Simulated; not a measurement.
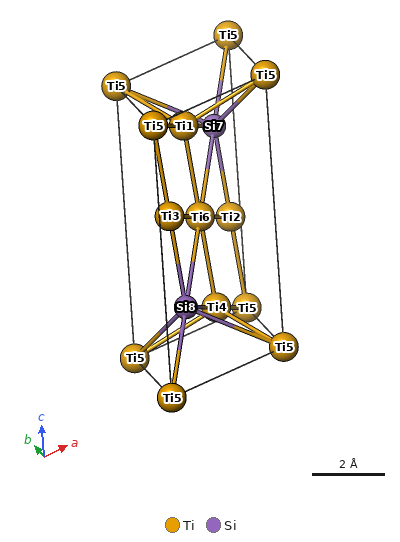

Figure 1. The structure (ball-and-stick view of the cell of the calculation, seen slightly off an axis; atoms are numbered from 1 in the order of the input). An atom can appear more than once, as a periodic image.

**Ti3Si: single-point calculation**

- system: Ti3Si (Fm-3m, 8 atoms in the cell)
- method: DFT PBEsol, scalar-relativistic, plane waves, PAW, spin-polarised

The structure derives from a Materials Project entry. It belongs to a series of runs on one base structure; here: the relaxed cell repeated 2 times. Figures and captions count atoms from 1; the log counts them from 0 in places.

## What the program printed
```
Warning: crystal.symmetry: narrowed to the stabiliser of the k-point mesh — unitary ops 24 → 8; excluded 16 operations that carry a point of the 12×12×10 mesh (shift [0, 0, 0]) off the mesh (the run samples exactly the mesh kpoints.mp_grid names, as under crystal.symmetry.detect: false, and its converged state has the mesh's symmetry, not the crystal's; ε∞, the Born charges and the force constants of a linear response (`dielectric:` by the response, `phonons.method: dfpt`) are averaged over those of the crystal's operations that the state keeps within a tolerance, where `mesh_tensors`, `unaveraged_element` or `gamma_mean_max_change_ev_ang2` stands beside them; a row that `dielectric.field_direction` solves alone is averaged likewise, with nothing beside; a Γ-centred mesh of equal divisions is mapped onto itself by every operation and keeps the whole group, as does a half-shifted one under kpoints.further_shifts: images)
Engine: dft, x86_64-unknown-linux-gnu
Pseudopotentials: kind: paw
Pseudopotential: Ti, paw, valence charge 12, recommended cutoff 420 eV (normal), Ti.paw
Pseudopotential: Si, paw, valence charge 4, recommended cutoff 420 eV (normal), Si.paw
Functional definition: PBEsol
  exchange = pbesol_x
  correlation = pbesol_c
Crystal: 8 atoms, lattice volume = 120.086 Å³
Basis set: ecut = 420 eV, 2381 PW (Γ), exchange–correlation on 60×60×108 points (8 copies of the dense FFT grid, shifted against one another)
Bands: 50, of which v1, the nominal top of the filled ones, is band 40 counted from 1 (39 counted from 0)
Symmetry: 8 space group operations
k-points: 398 of 1440
Non-local potential: Ti, projectors of the file, l = 0: 3, l = 1: 2, l = 2: 3, l = 3: 1
Non-local potential: Si, projectors of the file, l = 0: 2, l = 1: 2, l = 2: 2
PAW form: soft (Blöchl's): semilocal exchange-correlation on the pseudo side does not see the compensation charge
PAW frozen core: Ti, regenerated for the run's functional, and the local potential with it (the file was generated under x = pbe(κ = 0.804, μ = 0.2195149727645171), c = pbe(β = 0.06672455060314922))
PAW frozen core: Si, regenerated for the run's functional, and the local potential with it (the file was generated under x = pbe(κ = 0.804, μ = 0.2195149727645171), c = pbe(β = 0.06672455060314922))
PAW one-centre angular grid: Ti, 590 points (default); XC on 64 Gauss nodes
PAW one-centre angular grid: Si, 110 points (default); XC on 64 Gauss nodes
Initial density: superposition of atomic densities (chi_scale 0.1, normalization cell)
Starting moments: Σ|m| = 2.36 μB on 6 of 8 sites
Initial wavefunctions: pseudopotential atomic-orbital guess
Functional: x = pbesol(κ = 0.804, μ = 0.12345679012345678), c = pbesol(β = 0.046)
SCF iter   1: F=—  HF=-16089.393696 eV  |F-HF|=—  |Δ(HF+E_count)|=         —  Δρ=3.39e-2 (↑3.39e-2 ↓2.13e-2)  dr2=3.03e0  dr2_m=1.60e-1  M=1.411 μB ∫|m|=1.473 μB  β_m=0.30  ethr=3.10e-3  ⟨swp⟩=6.0  Hψ=157249  notcnv=0
Mixer restart at iter 1: flushing history
preconditioner: auto → Kerker (q_TF=auto, 2.550 Å⁻¹)  [metal: Δε(μ)=0.000 eV  Ē_g=4.506 eV  σ=0.150 eV  W_gap=0.00  n_scr=28 (ndim 8)  ℏωp=19.2 eV  f_vac=0.000  D(μ)=12.03/eV (n_scr^D=140)]
spin=Collinear: Kerker preconditioning applied to the charge; magnetization (m = ρ↑ − ρ↓) channel mixes plain (no charge-response kernel on spin).
SCF iter   2: F=—  HF=-16088.596620 eV  |F-HF|=—  |Δ(HF+E_count)|=   7.97e-1  Δρ=2.04e-2 (↑2.04e-2 ↓1.33e-2)  dr2=1.11e0  dr2_m=5.28e-2  M=1.677 μB ∫|m|=1.736 μB  β_m=0.50  ethr=3.10e-3  ⟨swp⟩=2.4  Hψ=59584  notcnv=0  defer=1563
SCF iter   3: F=—  HF=-16089.139914 eV  |F-HF|=—  |Δ(HF+E_count)|=   5.43e-1  Δρ=5.83e-3 (↑5.83e-3 ↓4.16e-3)  dr2=1.11e-1  dr2_m=4.20e-3  M=2.069 μB ∫|m|=2.122 μB  β_m=0.75  ethr=1.39e-3  ⟨swp⟩=2.7  Hψ=58216  notcnv=0  defer=1563
SCF iter   4: F=—  HF=-16089.386062 eV  |F-HF|=—  |Δ(HF+E_count)|=   2.46e-1  Δρ=1.93e-3 (↑1.73e-3 ↓1.93e-3)  dr2=3.79e-3  dr2_m=3.03e-3  M=2.313 μB ∫|m|=2.375 μB  β_m=0.88  ethr=1.39e-4  ⟨swp⟩=2.0  Hψ=59028  notcnv=0  defer=1563
SCF iter   5: F=—  HF=-16089.388243 eV  |F-HF|=—  |Δ(HF+E_count)|=   2.18e-3  Δρ=1.72e-3 (↑1.72e-3 ↓1.18e-3)  dr2=8.91e-4  dr2_m=2.15e-3  M=2.462 μB ∫|m|=2.534 μB  β_m=0.94  ethr=4.74e-6  ⟨swp⟩=2.1  Hψ=75485  notcnv=0  defer=1422
SCF iter   6: F=—  HF=-16089.388322 eV  |F-HF|=—  |Δ(HF+E_count)|=   7.89e-5  Δρ=8.03e-4 (↑4.10e-4 ↓8.03e-4)  dr2=7.93e-4  dr2_m=3.07e-4  M=2.504 μB ∫|m|=2.584 μB  β_m=0.97  ethr=1.11e-6  ⟨swp⟩=2.2  Hψ=69942  notcnv=0  defer=1422
SCF iter   7: F=—  HF=-16089.388867 eV  |F-HF|=—  |Δ(HF+E_count)|=   5.45e-4  Δρ=4.47e-4 (↑4.47e-4 ↓4.41e-4)  dr2=2.32e-5  dr2_m=2.12e-4  M=2.543 μB ∫|m|=2.629 μB  β_m=0.98  ethr=9.91e-7  ⟨swp⟩=2.0  Hψ=51285  notcnv=0  defer=1422
SCF iter   8: F=—  HF=-16089.388968 eV  |F-HF|=—  |Δ(HF+E_count)|=   1.01e-4  Δρ=1.65e-4 (↑1.65e-4 ↓1.03e-4)  dr2=1.14e-5  dr2_m=1.92e-5  M=2.577 μB ∫|m|=2.668 μB  β_m=0.99  ethr=2.90e-8  ⟨swp⟩=3.0  Hψ=79625  notcnv=0  defer=1422
SCF iter   9: F=—  HF=-16089.388974 eV  |F-HF|=—  |Δ(HF+E_count)|=   5.67e-6  Δρ=3.38e-5 (↑1.85e-5 ↓3.38e-5)  dr2=1.36e-6  dr2_m=6.14e-7  M=2.586 μB ∫|m|=2.679 μB  β_m=1.00  ethr=1.42e-8  ⟨swp⟩=2.5  Hψ=70944  notcnv=0  defer=1422
SCF iter  10: F=—  HF=-16089.388975 eV  |F-HF|=—  |Δ(HF+E_count)|=   8.17e-7  Δρ=3.23e-6 (↑3.23e-6 ↓1.99e-6)  dr2=1.03e-8  dr2_m=5.56e-9  M=2.589 μB ∫|m|=2.683 μB  β_m=1.00  ethr=1.70e-9  ⟨swp⟩=2.1  Hψ=55676  notcnv=0  defer=1422
SCF iter  11: F=—  HF=-16089.388975 eV  |F-HF|=—  |Δ(HF+E_count)|=   1.60e-8  Δρ=2.12e-6 (↑2.12e-6 ↓1.12e-6)  dr2=1.92e-8  dr2_m=4.69e-10  M=2.589 μB ∫|m|=2.683 μB  β_m=1.00  ethr=1.29e-11  ⟨swp⟩=2.2  Hψ=69356  notcnv=0  defer=1422
SCF iter  12: F=-16089.388975 eV  HF=-16089.388975 eV  |F-HF|=3.43e-9  |Δ(HF+E_count)|=   7.37e-9  Δρ=8.09e-7 (↑8.09e-7 ↓5.59e-7)  dr2=3.61e-9  dr2_m=3.23e-11  M=2.589 μB ∫|m|=2.683 μB  ethr=1.29e-11  ⟨swp⟩=11.5  Hψ=215598  notcnv=0
SCF 1 converged in 12 iterations: F = -16089.388975 eV  dr2 = 3.61e-9
  greatest PAW one-centre occupation: 0.999 electrons in one spin orbital (limit 2), on the Ti atom at site 5 (counted from 0), in its partial waves of l = 0
```

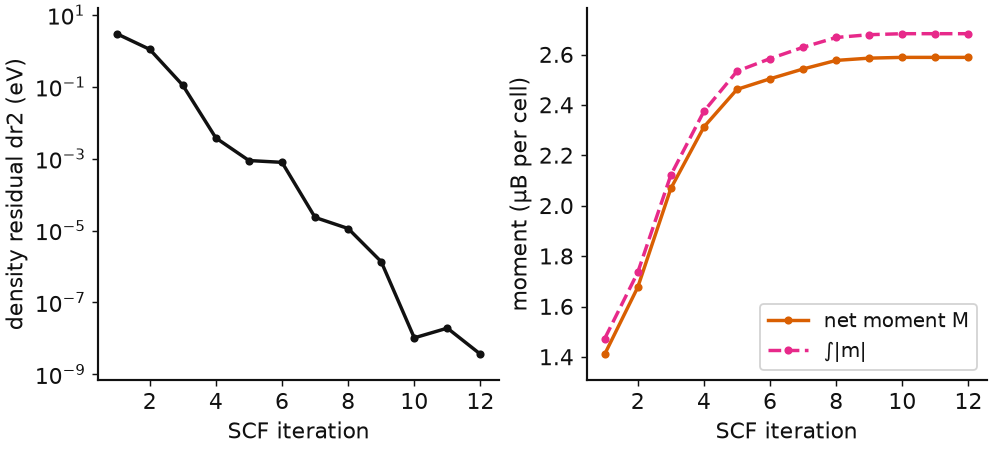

Figure 2. Convergence of the self-consistent field: density residual dr2 and magnetic moment against the SCF iteration. The residual falls almost steadily, with no more than small rises. The net moment goes from 1.4 to 2.6 μB per cell.

```
SCF converged after 12 iterations
Magnetization: 2.5889 μB (41.2944 up, 38.7056 down)
Absolute magnetization: 2.6889 μB (∫|ρ↑−ρ↓|, with the PAW one-centre terms)
Spin contamination: 0.0626 ħ² per cell (⟨S²⟩ above its minimum at these occupations)
Per-site moments (μB) at R_I (Å): [(0.15963082906954545, 1.1102785239274955), (0.15963082906954562, 1.1102785239274955), (0.15963082906954562, 1.1102785239274957), (0.15963082906954565, 1.1102785239274957), (0.6730660009370434, 1.1102785239274957), (0.6730660009370433, 1.1102785239274957), (-0.017748385467143725, 1.1102785239274957), (-0.017748385467143694, 1.1102785239274955)]
Free energy (F): -16089.388975 eV
Harris-Foulkes:  -16089.388975 eV  (|F-HF|=3.43e-9)
Internal energy: -16089.291510 eV  (E = F + TS)
E sigma→0 (E₀):  -16089.340242 eV
Entropy (-TS):   -0.097464 eV (-12.183 meV/atom)
Fermi energy:    14.121832 eV
--- Per-component energies (eV) ---
  E_band       = -799.138975
  E_kinetic    = 1735.387669
  E_local      = -5118.093600  (includes V_loc(G=0)·N_el)
  E_nonlocal   = 111.274514
  E_hartree    = 2170.367290
  E_xc         = -697.048809
  E_vxc        = -832.798203  (∫ρ·V_xc dr)
  E_paw        = -7137.686979  (= ΣΔE_a)
  E_vpaw       = -1035.644622  (= ΣTr[D̂ρ^β])
  E_aug_tail   = 0.000689  (compensation charges beyond the density's cutoff)
  E_ewald      = -7154.391710
  E_core_change = 0.899427  (= ΣΔE_core)
  E_smearing   = -0.097464  (= −TS)
  E_closure    = 0.000000  (closes the sum)
  Σ components = -16089.388975   (vs F -16089.388975, Δ=0.00e0)
--- Forces (eV/Å), atoms counted from 1 ---
  atom   1  Ti    -0.00016375    -0.00016375     0.00013451
  atom   2  Ti    -0.00016375    -0.00016375     0.00013451
  atom   3  Ti     0.00016375     0.00016375    -0.00013451
  atom   4  Ti     0.00016375     0.00016375    -0.00013451
  atom   5  Ti     0.00000000     0.00000000     0.00000000
  atom   6  Ti     0.00000000     0.00000000    -0.00000000
  atom   7  Si     0.00000000    -0.00000000     0.00000000
  atom   8  Si     0.00000000     0.00000000     0.00000000
  max |Σ_I F_I| component: 8.33e-17 eV/Å
--- Stress (GPa, compression-positive) ---
       -0.046829       0.000910      -0.000893
        0.000910      -0.046829      -0.000893
       -0.000893      -0.000893      -0.046699
  P = ⅓ Tr σ = -0.0468 GPa (-0.468 kbar)
--- Band table (eV; the first three rows and the last of 796) ---
  k-point 0 ↑: bands = ["-42.2185", "-42.1361", "-42.1045", "-42.0743", "-41.9421", "-41.8888", "-18.8001", "-18.8001", "-18.7469", "-18.6931", "-18.6931", "-18.6931", "-18.6088", "-18.6088", "-18.6088", "-18.5306", "-18.5299", "-18.5299", "-18.2192", "-18.1763", "-18.1763", "-18.1763", "-18.1492", "-18.1492", "4.5185", "6.0505", "9.0615", "11.0287", "11.0287", "11.2019", "11.2019", "11.2019", "11.8656", "11.8656", "13.3273", "13.3708", "13.3708", "13.7638", "13.7638", "13.7638", "13.7888", "13.7888", "14.6280", "14.9291", "14.9291", "16.3377", "16.3734", "16.3734", "16.3734", "16.7519"]
  k-point 1 ↑: bands = ["-42.2171", "-42.1402", "-42.1020", "-42.0746", "-41.9405", "-41.8899", "-18.7984", "-18.7984", "-18.7500", "-18.7047", "-18.6984", "-18.6984", "-18.6042", "-18.6042", "-18.5943", "-18.5309", "-18.5309", "-18.5250", "-18.2212", "-18.1797", "-18.1757", "-18.1757", "-18.1499", "-18.1499", "4.5461", "5.9924", "9.1327", "11.0257", "11.0257", "11.1495", "11.1782", "11.1782", "11.9194", "11.9194", "13.2837", "13.3498", "13.3498", "13.7425", "13.7567", "13.7567", "13.7626", "13.7626", "14.7221", "14.9658", "14.9658", "16.2909", "16.3310", "16.3310", "16.4171", "16.7862"]
  k-point 2 ↑: bands = ["-42.2129", "-42.1498", "-42.0969", "-42.0757", "-41.9359", "-41.8931", "-18.7932", "-18.7932", "-18.7575", "-18.7263", "-18.7113", "-18.7113", "-18.5931", "-18.5931", "-18.5643", "-18.5339", "-18.5339", "-18.5110", "-18.2265", "-18.1894", "-18.1739", "-18.1739", "-18.1520", "-18.1520", "4.6277", "5.8363", "9.3267", "11.0031", "11.0182", "11.0182", "11.1264", "11.1264", "12.0596", "12.0596", "13.2017", "13.2781", "13.2781", "13.6739", "13.7044", "13.7044", "13.7367", "13.7367", "14.9428", "15.0702", "15.0702", "16.0999", "16.2146", "16.2146", "16.6404", "16.8791"]
  k-point 397 ↓: bands = ["-41.9805", "-41.9805", "-41.9630", "-41.9630", "-41.3744", "-41.3744", "-18.6086", "-18.6086", "-18.6073", "-18.6073", "-18.4982", "-18.4982", "-18.3727", "-18.3727", "-18.3258", "-18.3258", "-18.3066", "-18.3066", "-17.7567", "-17.7567", "-17.6791", "-17.6791", "-17.6662", "-17.6662", "6.1367", "6.1367", "9.6671", "9.6671", "10.8552", "10.8552", "11.6212", "11.6212", "12.7167", "12.7167", "13.4871", "13.4871", "13.5253", "13.5253", "14.3165", "14.3165", "14.4297", "14.4297", "14.9579", "14.9579", "15.0657", "15.0657", "15.8472", "15.8472", "16.6040", "16.6040"]
--- Löwdin populations: 8 sites ---
  site symbol       q [e]    m [muB]
     0     Ti     11.6253     0.1821
     1     Ti     11.6253     0.1821
     2     Ti     11.6253     0.1821
     3     Ti     11.6253     0.1821
     4     Ti     11.8481     0.8814
     5     Ti     11.8481     0.8814
     6     Si      4.5397    -0.0126
     7     Si      4.5397    -0.0126
  spilling = 0.009041 (of n_electrons = 80.000000)
```

## File populations.tsv
```
# site	symbol	l	j	q_up	q_dn
# orbitals = lowdin
# n_electrons = 80.000000
# spilling = 0.009041
0	Ti	0_3S	-	0.951016	0.950176
0	Ti	0_4S	-	0.317672	0.312643
0	Ti	1_3P	-	2.994694	2.991615
0	Ti	2_3D	-	1.640320	1.467142
1	Ti	0_3S	-	0.951016	0.950176
1	Ti	0_4S	-	0.317672	0.312643
1	Ti	1_3P	-	2.994694	2.991615
1	Ti	2_3D	-	1.640320	1.467142
2	Ti	0_3S	-	0.951016	0.950176
2	Ti	0_4S	-	0.317672	0.312643
2	Ti	1_3P	-	2.994694	2.991615
2	Ti	2_3D	-	1.640320	1.467142
3	Ti	0_3S	-	0.951016	0.950176
3	Ti	0_4S	-	0.317672	0.312643
3	Ti	1_3P	-	2.994694	2.991615
3	Ti	2_3D	-	1.640320	1.467142
4	Ti	0_3S	-	0.947584	0.947797
4	Ti	0_4S	-	0.410977	0.396386
4	Ti	1_3P	-	2.987026	2.985497
4	Ti	2_3D	-	2.019132	1.153689
5	Ti	0_3S	-	0.947584	0.947797
5	Ti	0_4S	-	0.410977	0.396386
5	Ti	1_3P	-	2.987026	2.985497
5	Ti	2_3D	-	2.019132	1.153689
6	Si	0_3S	-	0.636106	0.637588
6	Si	1_3P	-	1.627462	1.638568
7	Si	0_3S	-	0.636106	0.637588
7	Si	1_3P	-	1.627462	1.638568
```

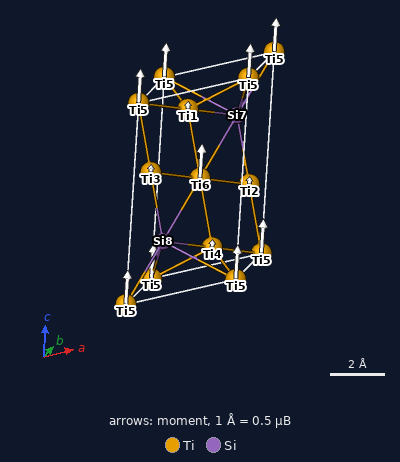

Figure 3. Magnetic moments of the sites as white arrows (ball-and-stick view of the cell of the calculation, seen slightly off an axis; atoms are numbered from 1 in the order of the input); small moments hardly show. The run is collinear, so the axis drawn is arbitrary. Site moments: Ti5, Ti6 (0.67 μB); Ti1, Ti2, Ti3, Ti4 (0.16 μB). They are counted near the atoms and needn't add up to the moment of the cell.

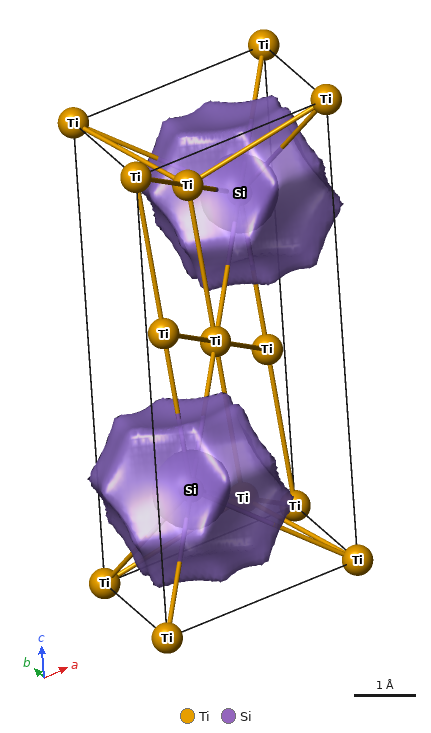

Figure 4. Isosurface of the electron localisation function at 0.5 (purple), seen slightly off an axis. Only the valence region is drawn (cores and ρ < 0.01 e/Å³ removed). Sticks mark near contacts. The outline is the calculation cell. Values along some short contacts: Ti–Si (2.69 Å): the ELF is about 0.30 at the midpoint. Ti–Ti (2.69 Å): the ELF is about 0.20 at the midpoint (no shared electron pair). In a PAW calculation such maps are meaningful between the atoms, not at the nuclei.

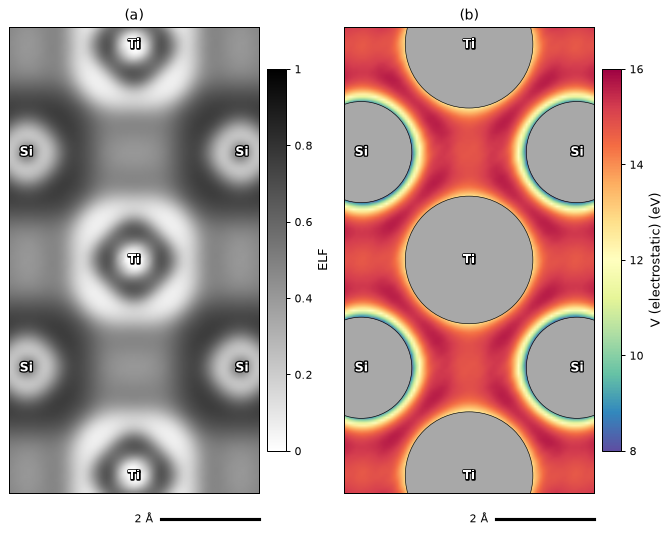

Figure 5. (a) electron localisation function; (b) electrostatic potential (local pseudopotential plus Hartree) felt by an electron on the (011̄) plane of the calculation cell. Grey discs, where drawn, cover atomic cores. The section cuts through Ti and Si sites. Ti–Si (3.11 Å): the ELF is about 0.50 at the midpoint. The strong features right at Ti lie inside the PAW spheres (semicore, d or f shells) and say nothing about bonding. Outside the cores the potential energy rises away from the atoms and is highest about 1.6 Å from the nearest atoms; outside the discs it spans about 7 eV, and its zero is arbitrary.

The run was set up as follows.

## Input
```yaml
crystal:
  lattice:
    - [0.0, -3.1079738408, -3.1079738408]
    - [-3.1079738408, 0.0, -3.1079738408]
    - [3.1079738408, 3.1079738408, -6.2159476816]
  atoms:
    - { symbol: Ti, position: [0.375, 0.375, 0.875], spin: 0.19 }
    - { symbol: Ti, position: [0.875, 0.875, 0.375], spin: 0.19 }
    - { symbol: Ti, position: [0.125, 0.125, 0.625], spin: 0.19 }
    - { symbol: Ti, position: [0.625, 0.625, 0.125], spin: 0.19 }
    - { symbol: Ti, position: [0.0, 0.0, 0.0], spin: 0.8 }
    - { symbol: Ti, position: [0.5, 0.5, 0.5], spin: 0.8 }
    - { symbol: Si, position: [0.75, 0.75, 0.75] }
    - { symbol: Si, position: [0.25, 0.25, 0.25] }
basis:
  ecutwfc: 420
kpoints:
  mp_grid: { grid: [12, 12, 10] }
hamiltonian:
  xc: pbesol
scf:
  occupations: { method: gaussian, width: 0.15 }
output:
  forces: true
  stress: true
  eigenvalues: true
  populations: true
  write_density: true
  write_potential: true
  elf: true
  volumetric_format: npy
magnetization:
  spin_polarized: true
```

Command:
```bash
dft run input.yaml --threads 2 --pin off --max-ram 5120MiB --backend cpu --events-out ev --progress --plain --runs-dir out
```

## Summary

| quantity | value |
| --- | --- |
| outcome | converged |
| space group (tolerance 0.01 Å) | Fm-3m (225) |
| electrons treated | 80 |
| free energy | −16089.3890 eV |
| Fermi energy | 14.122 eV |
| gap on the k-point mesh | none (metallic) |
| net moment of the cell | 2.59 μB |
| integrated absolute moment | 2.69 μB |
| pressure | −0.05 GPa |
| largest force (length of the vector) | under 0.001 eV/Å |
| hardware | 2 threads of AMD EPYC (Zen 3), 32 GiB of memory available, shared host |
| wall time | 3.6 min (CPU time 7 min) |
| peak memory | 2.8 GiB |

## Notes

Warnings of the run: the k-point mesh lowers the symmetry that the run can use.
